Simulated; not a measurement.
# CaF2: structure types compared

2 trial structures of CaF2 are relaxed, then compared.

Program: an electronic-structure code. Level of theory: DFT PBE, scalar-relativistic, plane waves, PAW. These are calculated values, not measurements.

## (1) Starting point

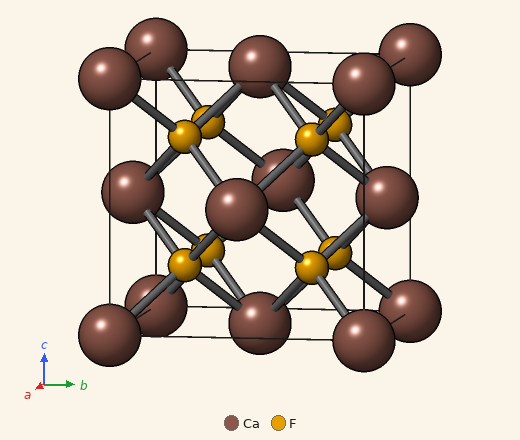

Start, viewed slightly off an axis; calcium brown, fluorine amber. Atoms on the faces are drawn again on the opposite ones. The cell drawn here is the conventional one.

Coordinates:

```
Ca F
1.0
     0.00000    2.75803    2.75803
     2.75803    0.00000    2.75803
     2.75803    2.75803    0.00000
Ca F
1 2
Cartesian
  0.0000 0.0000 0.0000
  4.1370 4.1370 4.1370
  1.3790 1.3790 1.3790
```

This is candidate A: structure listed in a database for this formula (Fm-3m, No. 225).

## (2) Probe: one point at the start (candidate A)

Contents of input.yaml:

```yaml
crystal:
  lattice:
    - [0.0, 2.7580259682, 2.7580259682]
    - [2.7580259682, 0.0, 2.7580259682]
    - [2.7580259682, 2.7580259682, 0.0]
  atoms:
    - { symbol: Ca, position: [0.0, 0.0, 0.0] }
    - { symbol: F, position: [0.75, 0.75, 0.75] }
    - { symbol: F, position: [0.25, 0.25, 0.25] }
basis:
  ecutwfc: 420
kpoints:
  mp_grid: { grid: [6, 6, 6] }
hamiltonian:
  xc: pbe
scf:
  occupations: { method: gaussian, width: 0.1 }
  lower_state_search: "off"
output:
  forces: true
  stress: true
  eigenvalues: true
```

Launch:

```bash
$ dft run input.yaml --threads 1 --pin off --max-ram 2560MiB --backend cpu --events-out ev --progress --plain --runs-dir out
```

The log of the run:

```text
Warning: RAYON_NUM_THREADS=1 ignored (pool sized by the plan → 1); use --threads N
Engine: dft, x86_64-unknown-linux-gnu
Pseudopotentials: kind: paw
Pseudopotential: Ca, paw, valence charge 10, recommended cutoff 420 eV (normal), Ca.paw
Pseudopotential: F, paw, valence charge 7, recommended cutoff 420 eV (normal), F.paw
Functional definition: PBE
  parameter kappa = 0.804
  parameter beta = 0.06672455060314922
  exchange = pbe_x(kappa = kappa, mu = beta*pi^2/3)
  correlation = pbe_c(beta = beta)
Crystal: 3 atoms, lattice volume = 41.959 Å³
Basis set: ecut = 420 eV, 869 PW (Γ), exchange–correlation on 54×54×54 points (8 copies of the dense FFT grid, shifted against one another)
Bands: 16, of which v1, the nominal top of the filled ones, is band 12 counted from 1 (11 counted from 0)
Symmetry: 48 space group operations
Space group: Fm-3m (ITA 225), of the structure as read, at distance tolerance 3.5e-5 Å
k-points: 16 of 216
Non-local potential: Ca, projectors of the file, l = 0: 3, l = 1: 2, l = 2: 2
Non-local potential: F, projectors of the file, l = 0: 2, l = 1: 2, l = 2: 1
PAW form: soft (Blöchl's): semilocal exchange-correlation on the pseudo side does not see the compensation charge
PAW one-centre angular grid: Ca, 110 points (default); XC on 64 Gauss nodes
PAW one-centre angular grid: F, 110 points (default); XC on 64 Gauss nodes
Initial density: superposition of atomic densities (neutral atoms: chi_scale 0, normalization atom), corrected by the library's trained network
Initial wavefunctions: pseudopotential atomic-orbital guess
Functional: x = pbe(κ = 0.804, μ = 0.2195149727645171), c = pbe(β = 0.06672455060314922)
SCF iter   1: F=—  HF=-3439.810451 eV  |F-HF|=—  |Δ(HF+E_count)|=         —  Δρ=6.79e-4  dr2=1.03e-4  ethr=1.77e-3  ⟨swp⟩=6.7  Hψ=1501  notcnv=0
preconditioner: auto → none  [insulator: Δε(μ)=7.127 eV  Ē_g=18.271 eV  σ=0.100 eV  W_gap=1.00  n_scr=14 (ndim 8)  ℏωp=26.9 eV  f_vac=0.129  D(μ)=0.00/eV (n_scr^D=0)  ε∞_Penn≈3.2]
SCF iter   2: F=—  HF=-3439.810812 eV  |F-HF|=—  |Δ(HF+E_count)|=   3.61e-4  Δρ=9.48e-4  dr2=2.80e-4  ethr=4.29e-7  ⟨swp⟩=2.7  Hψ=608  notcnv=0
SCF iter   3: F=—  HF=-3439.810771 eV  |F-HF|=—  |Δ(HF+E_count)|=   4.13e-5  Δρ=3.84e-4  dr2=5.01e-5  ethr=4.29e-7  ⟨swp⟩=2.0  Hψ=352  notcnv=0
SCF iter   4: F=—  HF=-3439.810482 eV  |F-HF|=—  |Δ(HF+E_count)|=   2.89e-4  Δρ=5.12e-5  dr2=3.78e-7  ethr=2.09e-7  ⟨swp⟩=2.0  Hψ=400  notcnv=0
iter 5 did not close the SCF: its close was put off for the readings that it lacked (scf_convergence_deferred on its scf_iter line)
SCF iter   5: F=-3439.810484 eV  HF=-3439.810484 eV  |F-HF|=1.41e-7  |Δ(HF+E_count)|=   2.44e-6  Δρ=1.26e-5  dr2=2.35e-8  ethr=1.57e-9  ⟨swp⟩=2.0  Hψ=442  notcnv=0
SCF iter   6: F=-3439.810484 eV  HF=-3439.810484 eV  |F-HF|=6.27e-9  |Δ(HF+E_count)|=   1.57e-7  Δρ=4.99e-6  dr2=9.35e-9  ethr=9.81e-11  ⟨swp⟩=1.8  Hψ=800  notcnv=0
SCF 1 converged in 6 iterations: F = -3439.810484 eV  dr2 = 9.35e-9
SCF converged after 6 iterations
Free energy (F): -3439.810484 eV
Harris-Foulkes:  -3439.810484 eV  (|F-HF|=6.27e-9)
Internal energy: -3439.810484 eV  (E = F + TS)
E sigma→0 (E₀):  -3439.810484 eV
Fermi energy:    6.610460 eV
--- Per-component energies (eV) ---
  E_band       = -193.641487
  E_kinetic    = 692.980026
  E_local      = -1812.659346  (includes V_loc(G=0)·N_el)
  E_nonlocal   = 209.986070
  E_hartree    = 645.502061
  E_xc         = -298.796702
  E_vxc        = -378.256113  (∫ρ·V_xc dr)
  E_paw        = -1259.441945  (= ΣΔE_a)
  E_vpaw       = -196.697707  (= ΣTr[D̂ρ^β])
  E_aug_tail   = 0.004080  (compensation charges beyond the density's cutoff)
  E_ewald      = -1617.384728
  E_smearing   = -0.000000  (= −TS)
  E_closure    = -0.000000  (closes the sum)
  Σ components = -3439.810484   (vs F -3439.810484, Δ=0.00e0)
--- Forces (eV/Å), atoms counted from 1 ---
  atom   1  Ca    -0.00000000     0.00000000    -0.00000000
  atom   2  F      0.00000000     0.00000000     0.00000000
  atom   3  F      0.00000000    -0.00000000     0.00000000
  max |Σ_I F_I| component: 5.78e-18 eV/Å
--- Stress (GPa, compression-positive) ---
       -0.214296      -0.000000       0.000000
       -0.000000      -0.214296       0.000000
       -0.000000      -0.000000      -0.214296
  P = ⅓ Tr σ = -0.2143 GPa (-2.143 kbar)
--- Band table (eV; the first three rows and the last of 16) ---
  k-point 0: bands = ["-33.1309", "-16.8095", "-16.0858", "-14.0685", "-14.0685", "-14.0685", "1.0331", "1.0331", "1.0331", "2.7954", "2.7954", "2.7954", "10.1727", "12.0996", "12.0996", "14.0391"]
  k-point 1: bands = ["-33.1239", "-16.8697", "-16.1527", "-14.0776", "-14.0776", "-13.9558", "1.1490", "1.1490", "1.2343", "2.5077", "2.6779", "2.6779", "10.8366", "12.1500", "12.1500", "13.8121"]
  k-point 2: bands = ["-33.1099", "-16.9320", "-16.3484", "-14.0958", "-14.0958", "-13.7207", "1.4210", "1.4210", "1.6221", "2.0349", "2.4112", "2.4112", "12.0450", "12.2501", "12.2501", "13.6346"]
  k-point 15: bands = ["-33.0937", "-16.9669", "-16.5975", "-14.1606", "-13.9366", "-13.5873", "0.6798", "1.1869", "1.7321", "2.3600", "2.7567", "2.9875", "11.3065", "12.5707", "12.7416", "13.1303"]
```

It took 0.89 s on 1 thread of Intel Xeon Platinum 8375C at 2.90GHz (Ice Lake), shared host; peak memory 0.33 GiB.

The probe gives pressure -0.2 GPa, largest force 0.00 eV/Å, gap on this mesh 7.13 eV. By this gap the next run takes a mesh of 8×8×8 and a smearing of 0.02 eV.

## (3) Relaxing cell and atoms (candidate A)

Edit input.yaml of step 2 so:

```diff
@@ -12,3 +12,3 @@
 kpoints:
-  mp_grid: { grid: [6, 6, 6] }
+  mp_grid: { grid: [8, 8, 8] }
 hamiltonian:
@@ -16,4 +16,3 @@
 scf:
-  occupations: { method: gaussian, width: 0.1 }
-  lower_state_search: "off"
+  occupations: { method: gaussian, width: 0.02 }
 output:
@@ -22 +21,6 @@
   eigenvalues: true
+relax:
+  adjacent_minimum: "off"
+  f_tol: 0.01
+  max_steps: 80
+  cell: { stress_tol: 0.05 }
```

Launch:

```bash
$ dft run input.yaml --threads 1 --pin off --max-ram 2560MiB --backend cpu --events-out ev --progress --plain --runs-dir out
```

The log of the run (excerpt; [...] marks lines left out):

```text
Warning: RAYON_NUM_THREADS=1 ignored (pool sized by the plan → 1); use --threads N
[...]
[... 4 set-up lines as earlier in the session ...]
[...]
Crystal: 3 atoms, lattice volume = 41.959 Å³
[...]
  cell:  # Å, volume = 41.8612 Å³
    - [1.512688572265878e-35, 2.755881049259301, 2.755881049259301]
    - [2.755881049259301, 2.5476860164477947e-35, 2.755881049259301]
    - [2.755881049259301, 2.755881049259301, 8.757670681539295e-36]
  atoms:
    - { symbol: Ca, position: [6.061633237366634e-37, -2.424653294946653e-37, -2.1821879654519892e-36] }
    - { symbol: F, position: [0.75, 0.75, 0.75] }
    - { symbol: F, position: [0.25, 0.25, 0.25] }
```

Wall time 4.6 s (1 thread of Intel Xeon Platinum 8375C at 2.90GHz (Ice Lake), shared host); peak memory 0.35 GiB.

Relaxation path:

| step | E - E(step 1) (eV/cell) | largest force component (eV/Å) | pressure (GPa) | volume (Å³) |
| --- | --- | --- | --- | --- |
| 1 | 0.0000 | 0.0000 | -0.21 | 41.96 |
| 2 | -0.0004 | 0.0000 | -0.02 | 41.86 |
| 3 | -0.0001 | 0.0000 | -0.03 | 41.86 |

Step 1 is the start. Step 3 repeats the geometry before it on a plane-wave basis chosen anew for that cell, so its energy need not be comparable with the rows above.

Lengths and angles in the start's conventional setting:

|  | before | after | change |
| --- | --- | --- | --- |
| a (Å) | 5.516 | 5.512 | -0.1 % |
| b (Å) | 5.516 | 5.512 | -0.1 % |
| c (Å) | 5.516 | 5.512 | -0.1 % |
| volume (Å³/atom) | 13.99 | 13.95 | -0.2 % |
| shortest distance (Å) | 2.389 | 2.387 | -0.1 % |
| space group (0.01 Å) | Fm-3m | Fm-3m | same |

The run keeps the 48 symmetry operations of the start, so it could not have lowered the symmetry.

## (4) Changing settings: occupations.method tetrahedron_uncorrected, width left out

Edit input.yaml of step 3 so:

```diff
@@ -16,7 +16,7 @@
 scf:
-  occupations: { method: gaussian, width: 0.02 }
+  occupations: { method: tetrahedron_uncorrected }
 output:
   forces: true
+  eigenvalues: true
   stress: true
-  eigenvalues: true
 relax:
```

Launch:

```bash
$ dft run input.yaml --threads 1 --pin off --max-ram 2560MiB --backend cpu --events-out ev --progress --plain --runs-dir out
```

The log of the run:

```text
Warning: relax: with tetrahedron occupations the Hellmann–Feynman forces and the energy need not agree along the walk (scf.occupations.method in the input reference, under Limitations); prefer a smearing scheme for the relaxation and re-run the relaxed geometry with tetrahedron occupations for the final energies/DOS
Warning: RAYON_NUM_THREADS=1 ignored (pool sized by the plan → 1); use --threads N
[... 9 set-up lines as earlier in the session ...]
Crystal: 3 atoms, lattice volume = 41.959 Å³
Basis set: ecut = 420 eV, 869 PW (Γ), exchange–correlation on 54×54×54 points (8 copies of the dense FFT grid, shifted against one another)
Bands: 16, of which v1, the nominal top of the filled ones, is band 12 counted from 1 (11 counted from 0)
[... 2 set-up lines as earlier in the session ...]
k-points: 29 of 512
[... 8 set-up lines as earlier in the session ...]
SCF iter   1: F=—  HF=-3439.810703 eV  |F-HF|=—  |Δ(HF+E_count)|=         —  Δρ=7.28e-4  dr2=1.29e-4  ethr=1.77e-3  ⟨swp⟩=7.3  Hψ=2914  notcnv=0
preconditioner: auto → none  [insulator: Δε(μ)=7.127 eV  Ē_g=18.270 eV  n_scr=14 (ndim 8)  ℏωp=26.9 eV  f_vac=0.129  ε∞_Penn≈3.2]
SCF iter   2: F=—  HF=-3439.811037 eV  |F-HF|=—  |Δ(HF+E_count)|=   3.34e-4  Δρ=1.04e-3  dr2=3.42e-4  ethr=5.37e-7  ⟨swp⟩=3.0  Hψ=1277  notcnv=0
SCF iter   3: F=—  HF=-3439.810980 eV  |F-HF|=—  |Δ(HF+E_count)|=   5.67e-5  Δρ=4.15e-4  dr2=6.05e-5  ethr=5.37e-7  ⟨swp⟩=2.0  Hψ=754  notcnv=0
SCF iter   4: F=—  HF=-3439.810690 eV  |F-HF|=—  |Δ(HF+E_count)|=   2.89e-4  Δρ=6.90e-5  dr2=1.12e-6  ethr=2.52e-7  ⟨swp⟩=2.4  Hψ=856  notcnv=0
iter 5 did not close the SCF: its close was put off for the readings that it lacked (scf_convergence_deferred on its scf_iter line)
SCF iter   5: F=-3439.810694 eV  HF=-3439.810694 eV  |F-HF|=1.39e-8  |Δ(HF+E_count)|=   3.12e-6  Δρ=1.73e-5  dr2=7.00e-8  ethr=4.66e-9  ⟨swp⟩=3.0  Hψ=962  notcnv=0
SCF iter   6: F=-3439.810694 eV  HF=-3439.810694 eV  |F-HF|=3.38e-9  |Δ(HF+E_count)|=   2.23e-8  Δρ=4.70e-6  dr2=7.06e-9  ethr=2.92e-10  ⟨swp⟩=2.0  Hψ=1787  notcnv=0
SCF 1 converged in 6 iterations: F = -3439.810694 eV  dr2 = 7.06e-9
relax step   1: F+E_penalty+E_count = -3439.81069360 eV  Δ(F+E_penalty+E_count) = +0.000e0 eV  max|allowed force component| = 5.397e-18 eV/Å  Δτ_max = 0.0000 Å  P = -0.212 GPa  Ω = 41.959 Å³  (6 SCF iters, dr2 threshold 1.00e-7 eV, accepted)
Crystal: 3 atoms, lattice volume = 41.861 Å³
Initial density: handed on by an earlier stage of this run
Initial wavefunctions: those handed on with the density
iter 1 solved again at ethr=8.58e-8 eV; its pass at ethr=3.10e-3 eV (dr2=2.06e-5 eV) is discarded
SCF iter   1: F=—  HF=-3439.811428 eV  |F-HF|=—  |Δ(HF+E_count)|=         —  Δρ=1.72e-4  dr2=2.06e-5  ethr=8.58e-8  ⟨swp⟩=2.1  Hψ=2852  notcnv=0
preconditioner: auto → none  [insulator: Δε(μ)=7.135 eV  Ē_g=18.280 eV  n_scr=14 (ndim 8)  ℏωp=26.9 eV  f_vac=0.128  ε∞_Penn≈3.2]
SCF iter   2: F=—  HF=-3439.811104 eV  |F-HF|=—  |Δ(HF+E_count)|=   3.25e-4  Δρ=1.36e-4  dr2=4.15e-6  ethr=8.58e-8  ⟨swp⟩=2.8  Hψ=961  notcnv=0
SCF iter   3: F=—  HF=-3439.811103 eV  |F-HF|=—  |Δ(HF+E_count)|=   4.70e-7  Δρ=4.53e-5  dr2=7.92e-7  ethr=1.73e-8  ⟨swp⟩=2.0  Hψ=899  notcnv=0
SCF iter   4: F=-3439.811103 eV  HF=-3439.811103 eV  |F-HF|=2.21e-8  |Δ(HF+E_count)|=   2.19e-8  Δρ=1.23e-5  dr2=4.24e-8  ethr=4.70e-10  ⟨swp⟩=3.0  Hψ=1904  notcnv=0
SCF 2 converged in 4 iterations: F = -3439.811103 eV  dr2 = 4.24e-8
relax step   2: F+E_penalty+E_count = -3439.81110325 eV  Δ(F+E_penalty+E_count) = -4.096e-4 eV  max|allowed force component| = 9.637e-18 eV/Å  Δτ_max = 0.0000 Å  P = -0.015 GPa  Ω = 41.861 Å³  energy of the carried Pulay correction = +3.402e-4 eV  (4 SCF iters, dr2 threshold 1.13e-7 eV, accepted)
Initial wavefunctions: pseudopotential atomic-orbital guess (no wavefunctions were taken with the density)
iter 1 solved again at ethr=8.14e-7 eV; its pass at ethr=3.10e-3 eV (dr2=1.95e-4 eV) is discarded
SCF iter   1: F=—  HF=-3439.811108 eV  |F-HF|=—  |Δ(HF+E_count)|=         —  Δρ=2.23e-5  dr2=5.65e-8  ethr=8.14e-7  ⟨swp⟩=2.9  Hψ=4067  notcnv=0
eigensolver tolerance schedule: the retry pair's looser diagonalisation over-reported the residual by 3452.28 of it (diagonalisation noise at 9.68 of the residual, at the tolerance the schedule requests for it); recorded, not acted on — ethr = c·dr2/N_el stays at c = 1.0e-1
preconditioner: auto → none  [insulator: Δε(μ)=7.140 eV  Ē_g=18.284 eV  n_scr=14 (ndim 8)  ℏωp=26.9 eV  f_vac=0.129  ε∞_Penn≈3.2]
SCF iter   2: F=—  HF=-3439.810790 eV  |F-HF|=—  |Δ(HF+E_count)|=   3.17e-4  Δρ=1.49e-5  dr2=4.57e-8  ethr=2.36e-10  ⟨swp⟩=4.1  Hψ=1302  notcnv=0
SCF iter   3: F=—  HF=-3439.810790 eV  |F-HF|=—  |Δ(HF+E_count)|=   1.34e-8  Δρ=7.38e-6  dr2=6.85e-9  ethr=1.90e-10  ⟨swp⟩=3.1  Hψ=901  notcnv=0
SCF iter   4: F=—  HF=-3439.810790 eV  |F-HF|=—  |Δ(HF+E_count)|=   8.22e-9  Δρ=2.27e-6  dr2=1.54e-9  ethr=2.85e-11  ⟨swp⟩=3.0  Hψ=968  notcnv=0
SCF iter   5: F=—  HF=-3439.810790 eV  |F-HF|=—  |Δ(HF+E_count)|=  3.85e-10  Δρ=8.75e-7  dr2=1.47e-10  ethr=6.42e-12  ⟨swp⟩=2.9  Hψ=780  notcnv=0
SCF iter   6: F=-3439.810790 eV  HF=-3439.810790 eV  |F-HF|=3.82e-11  |Δ(HF+E_count)|=  1.48e-10  Δρ=4.25e-7  dr2=2.63e-11  ethr=1.00e-12  ⟨swp⟩=3.4  Hψ=2219  notcnv=0
SCF 3 converged in 6 iterations: F = -3439.810790 eV  dr2 = 2.63e-11
relax step   3: F+E_penalty+E_count = -3439.81079047 eV  Δ(F+E_penalty+E_count) = +3.128e-4 eV  max|allowed force component| = 9.637e-18 eV/Å  Δτ_max = 0.0000 Å  P = -0.033 GPa  Ω = 41.861 Å³  stress off target by 3.26e-2 GPa  SCF on the basis re-selected at this cell (its energy is not comparable with the rows above)  (6 SCF iters)
basis re-selected at this cell: Δ(F+E_penalty+E_count) = +3.128e-4 eV, ΔP = -0.018 GPa vs the last step (what re-selecting the basis moved, of the pressure what is left beyond the Pulay correction that the steps carried, after the strain that the cell walked since its last selection, with what the two solves' SCF thresholds leave and, on support functions, any second-order correction that the steps lacked; it is no measure of the basis error at this ecutwfc). This SCF's stress stands 3.26e-2 GPa from its target on what of the cell is left free (relax.cell.stress_tol is 5.00e-2 GPa) and its largest allowed force component is 9.64e-18 eV/Å (relax.f_tol is 1.00e-2 eV/Å): within both
SCF converged after 6 iterations
Free energy (F): -3439.810790 eV
Harris-Foulkes:  -3439.810790 eV  (|F-HF|=3.82e-11)
Internal energy: -3439.810790 eV  (E = F + TS)
E sigma→0 (E₀):  -3439.810790 eV
Fermi energy:    3.068533 eV
--- Per-component energies (eV) ---
  E_band       = -193.081317
  E_kinetic    = 693.052099
  E_local      = -1810.767639  (includes V_loc(G=0)·N_el)
  E_nonlocal   = 210.003700
  E_hartree    = 644.810811
  E_xc         = -298.815248
  E_vxc        = -378.282542  (∫ρ·V_xc dr)
  E_paw        = -1259.455058  (= ΣΔE_a)
  E_vpaw       = -196.712586  (= ΣTr[D̂ρ^β])
  E_aug_tail   = 0.004084  (compensation charges beyond the density's cutoff)
  E_ewald      = -1618.643539
  E_smearing   = -0.000000  (= −TS)
  E_closure    = -0.000000  (closes the sum)
  Σ components = -3439.810790   (vs F -3439.810790, Δ=0.00e0)
--- Forces (eV/Å), atoms counted from 1 ---
  atom   1  Ca    -0.00000000     0.00000000    -0.00000000
  atom   2  F     -0.00000000    -0.00000000    -0.00000000
  atom   3  F      0.00000000     0.00000000    -0.00000000
  max |Σ_I F_I| component: 6.94e-18 eV/Å
--- Stress (GPa, compression-positive) ---
       -0.032598      -0.000000      -0.000000
       -0.000000      -0.032598      -0.000000
       -0.000000      -0.000000      -0.032598
  P = ⅓ Tr σ = -0.0326 GPa (-0.326 kbar)
--- Band table (eV; the first three rows and the last of 29) ---
  k-point 0: bands = ["-33.0977", "-16.7931", "-16.0660", "-14.0353", "-14.0353", "-14.0353", "1.0479", "1.0479", "1.0479", "2.8169", "2.8169", "2.8169", "10.2081", "12.1307", "12.1307", "14.0791"]
  k-point 1: bands = ["-33.0935", "-16.8310", "-16.1026", "-14.0407", "-14.0407", "-13.9696", "1.1151", "1.1151", "1.1672", "2.6429", "2.7487", "2.7487", "10.6018", "12.1605", "12.1605", "13.9367"]
  k-point 2: bands = ["-33.0835", "-16.8948", "-16.2217", "-14.0538", "-14.0538", "-13.8053", "1.2915", "1.2915", "1.4478", "2.2770", "2.5732", "2.5732", "11.5004", "12.2321", "12.2321", "13.7089"]
  k-point 28: bands = ["-33.0599", "-16.7774", "-16.7774", "-14.1289", "-13.7157", "-13.7157", "0.8881", "1.0039", "2.0570", "2.0570", "2.8036", "2.9822", "11.4284", "12.6792", "12.8368", "12.8368"]
--- Relaxed structure (2 steps of the walk, 2 accepted, 1 SCFs on fresh bases) ---
  F+E_penalty+E_count = -3439.81079047 eV   max|allowed force component| = 9.637e-18 eV/Å   (the final SCF, on the basis selected at the relaxed cell)
  cell:  # Å, volume = 41.8612 Å³
    - [-3.10499233254575e-35, 2.755881065965065, 2.755881065965065]
    - [2.755881065965065, -2.2292252643918205e-35, 2.755881065965065]
    - [2.755881065965065, 2.755881065965065, 2.3088404524058138e-35]
  atoms:
    - { symbol: Ca, position: [4.546224928024977e-36, -7.273959884839965e-37, -5.940400572619304e-36] }
    - { symbol: F, position: [0.75, 0.75, 0.75] }
    - { symbol: F, position: [0.25, 0.25, 0.25] }
```

Wall time 3.9 s (1 thread of Intel Xeon Platinum 8375C at 2.90GHz (Ice Lake), shared host); peak memory 0.35 GiB.

| run | ending | energy change | pressure (GPa) | gap (eV) | force (eV/Å) | cycles | time |
| --- | --- | --- | --- | --- | --- | --- | --- |
| step 3 | converged | 0 | 0.0 | 7.14 | 0.00 | - | 4.6 s |
| variant | converged | 0.0 meV/atom (σ→0) | 0.0 | 7.14 | 0.00 | 16 | 3.9 s |

The changed input (smearing) leaves the energy the same to the digits printed.

## (5) Candidate B: structure listed in a database for this formula (Pnma, No. 62)

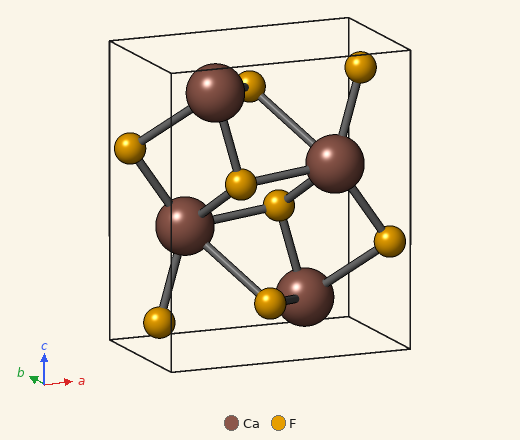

The start of candidate B, seen slightly off an axis (calcium brown, fluorine amber); 1×1×1 cells, with atoms on the faces drawn twice.

```xyz
12
Lattice="5.9291 0.0000 0.0000 0.0000 3.5636 0.0000 0.0000 0.0000 6.9918" Properties=species:S:1:pos:R:3 pbc="T T T"
Ca    1.4768    0.8909    6.2097
Ca    4.4523    2.6727    0.7821
Ca    4.4413    0.8909    4.2780
Ca    1.4878    2.6727    2.7138
F     2.8376    0.8909    1.1588
F     3.0915    2.6727    5.8330
F     5.8021    0.8909    2.3371
F     0.1270    2.6727    4.6547
F     3.8153    2.6727    2.9819
F     2.1138    0.8909    4.0099
F     0.8508    2.6727    0.5140
F     5.0783    0.8909    6.4778
```

## (6) Probe: one point at the start (candidate B)

Contents of input.yaml:

```yaml
crystal:
  lattice:
    - [5.92909833, 0.0, 0.0]
    - [0.0, 3.56361707, 0.0]
    - [0.0, 0.0, 6.99178186]
  atoms:
    - { symbol: Ca, position: [0.24906968, 0.25, 0.88814077] }
    - { symbol: Ca, position: [0.75093032, 0.75, 0.11185923] }
    - { symbol: Ca, position: [0.74906968, 0.25, 0.61185923] }
    - { symbol: Ca, position: [0.25093032, 0.75, 0.38814077] }
    - { symbol: F, position: [0.47858423, 0.25, 0.16573719] }
    - { symbol: F, position: [0.52141577, 0.75, 0.83426281] }
    - { symbol: F, position: [0.97858423, 0.25, 0.33426281] }
    - { symbol: F, position: [0.02141577, 0.75, 0.66573719] }
    - { symbol: F, position: [0.64348926, 0.75, 0.42648095] }
    - { symbol: F, position: [0.35651074, 0.25, 0.57351905] }
    - { symbol: F, position: [0.14348926, 0.75, 0.07351905] }
    - { symbol: F, position: [0.85651074, 0.25, 0.92648095] }
basis:
  ecutwfc: 420
kpoints:
  mp_grid: { grid: [4, 6, 4] }
hamiltonian:
  xc: pbe
scf:
  occupations: { method: gaussian, width: 0.1 }
  lower_state_search: "off"
output:
  forces: true
  stress: true
  eigenvalues: true
```

Launch:

```bash
$ dft run input.yaml --threads 1 --pin off --max-ram 2560MiB --backend cpu --events-out ev --progress --plain --runs-dir out
```

The log of the run (excerpt; [...] marks lines left out):

```text
Warning: RAYON_NUM_THREADS=1 ignored (pool sized by the plan → 1); use --threads N
[...]
[... 4 set-up lines as earlier in the session ...]
[...]
Crystal: 12 atoms, lattice volume = 147.730 Å³
[...]
  atom   5  F      0.00189879    -0.00000000    -0.03745915
  atom   6  F     -0.00189879     0.00000000     0.03745915
  atom   7  F      0.00189879     0.00000000     0.03745915
  atom   8  F     -0.00189879    -0.00000000    -0.03745915
[...]
--- Stress (GPa, compression-positive) ---
        3.527670       0.000000       0.000000
        0.000000       3.496711       0.000000
        0.000000       0.000000       3.261969
  P = ⅓ Tr σ = 3.4288 GPa (34.288 kbar)
--- Band table (eV; the first three rows and the last of 36) ---
[...]
```

Run time: 18 s. Hardware: 1 thread of Intel Xeon Platinum 8375C at 2.90GHz (Ice Lake), shared host; peak memory 0.55 GiB.

The probe gives pressure 3.4 GPa, largest force 0.04 eV/Å, gap on this mesh 7.81 eV.

(Part 1 of 3 ends here.)
